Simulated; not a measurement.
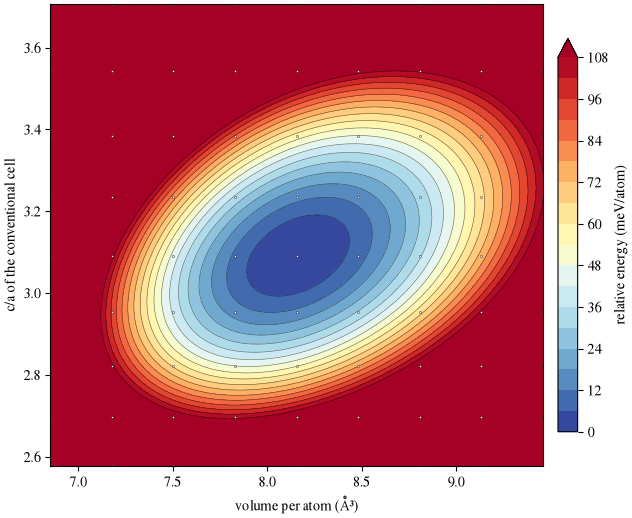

AlBO3 (R-3c, No. 167; 10 atoms in the cell). The energy is mapped over volume and the cell's shape. First axis: volume per atom. Second axis: c/a of the conventional cell. Nothing is relaxed (fractional coordinates fixed). The scan uses a 9 × 9 grid. Points are written as (first, second). Energies: meV/atom, counted from the lowest grid point. Theory: DFT PBE, scalar-relativistic, plane waves, PAW. Settings: cutoff 520 eV, k-mesh 9×9×9, gaussian smearing 0.05 eV, no spin polarisation.

Drawn: filled contours, dots at the grid points, one colour for all values above the top of the scale. Between grid points the surface is interpolated.

Estimate the position of the minimum and the force constants in these coordinates.

The interpolated minimum is at volume per atom ≈ 8.157 Å³, c/a of the conventional cell ≈ 3.090. The curvatures there are about 1.9 eV/(Å³)² and 14 eV, with a cross term of about −1.9 eV/Å³ (per cell of 10 atoms). Round the minimum the valley is somewhat tilted: raising volume per atom shifts the best value of c/a of the conventional cell upwards (coupling k₁₂/√(k₁₁k₂₂) about −0.4).

Timing: the run behind this (10 atoms in its input) took 10 min (wall time) on 2 threads of Arm Neoverse V2. Launch command: `dft run input.yaml --threads 2 --pin off --max-ram 4096MiB --backend cpu --events-out ev --progress --plain --runs-dir out`. The host was shared, and the program was a development build.
